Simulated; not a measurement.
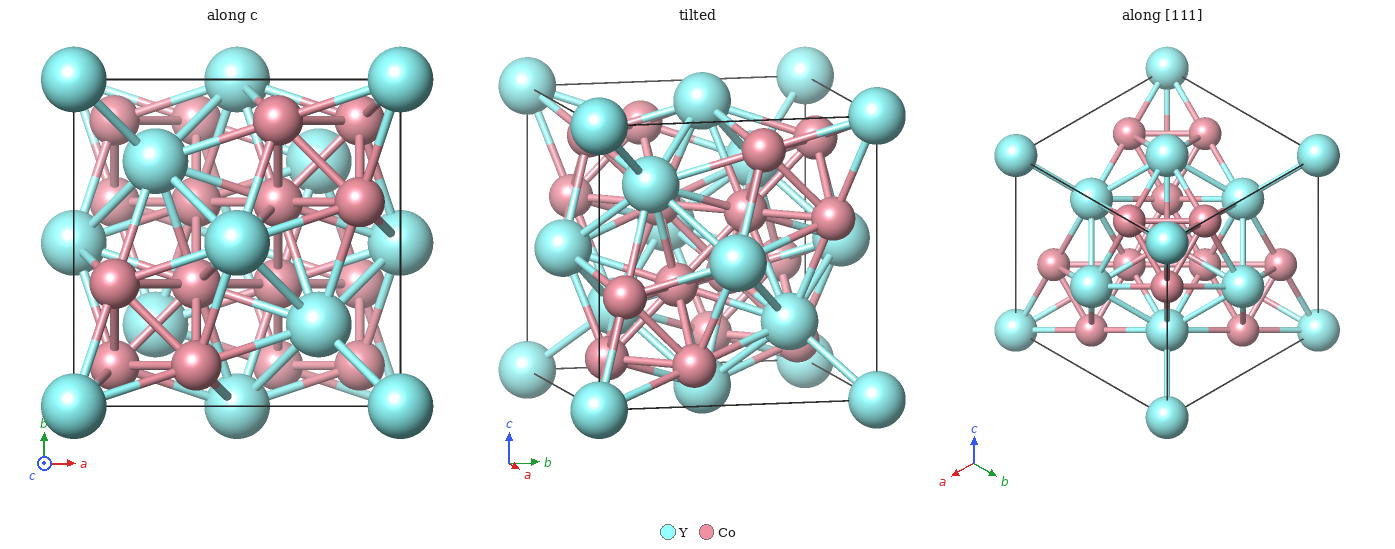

The image is a ball-and-stick drawing of a crystal, viewed along the c axis, slightly off an axis and along [111]. Atoms at the boundary of the conventional unit cell (the box) are drawn once for each face, edge or corner they touch.

Cell parameters: a = 7.111 Å, b = 7.111 Å, c = 7.111 Å, α = 90.00°, β = 90.00°, γ = 90.00°.

Question: Read off the composition.

Answer: YCo$_{2}$. The cell holds 8 Y, 16 Co, counting shared atoms by their share.

Question: Lattice type?

Answer: Face-centred cubic.

Question: What space-group symmetry does the structure have?

Answer: Fd-3m (No. 227), with Y on 8a and Co on 16d.

Question: Give the prototype.

Answer: Cubic Laves phase (C15, MgCu₂ type).

Question: What are the neighbours of Co?

Answer: Six Y and six Co (about 2.9 Å to Y, 2.5 Å to Co).

Question: Describe the bonded network.

Answer: The bonds build a three-dimensional framework.

Its origin is a structure as deposited in the Crystallography Open Database. A relaxation with the program, DFT PBE, scalar-relativistic, plane waves, PAW gave the geometry drawn.

Timing: the PBE cell relaxation behind this (6 atoms in its input) took 55 s of wall time on one thread of Arm Neoverse V1, with a peak memory of 0.44 GiB. Command: `dft run input.yaml --threads 1 --pin off --max-ram 2560MiB --backend cpu --events-out ev --progress --plain --runs-dir out`. The host was shared with other jobs. The program was a development build.
